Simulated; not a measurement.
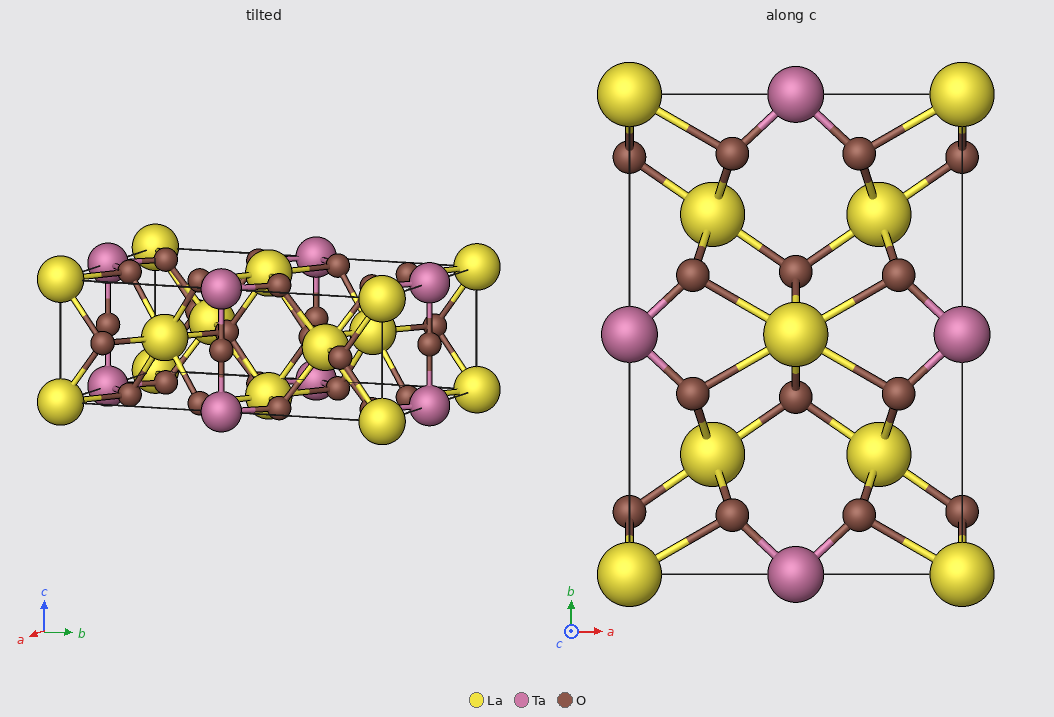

View slightly off an axis and along the c axis, drawn as a ball-and-stick model. Atoms at the boundary of the conventional unit cell (the box) are drawn once for each face, edge or corner they touch.

The box has a = 7.74 Å, b = 11.17 Å, c = 3.97 Å, α = 90.00°, β = 90.00°, γ = 90.00°.

The composition is La$_{3}$TaO$_{7}$.

**Which Bravais lattice does it have?**

Base-centred orthorhombic.

**How do the bonded atoms link up through the crystal?**

The bonds build a three-dimensional framework.

Provenance: a structure listed in the Materials Project. It is drawn as it came out of a relaxation with DFT, PBE, plane waves, PAW.

Cost: the PBE relaxation behind this (11 atoms in its input) took 14 s of wall time on one NVIDIA H100 GPU, with 2 threads of AMD EPYC 7R13 (Zen 3). The host was shared, so the time is rough. The program was a development build.
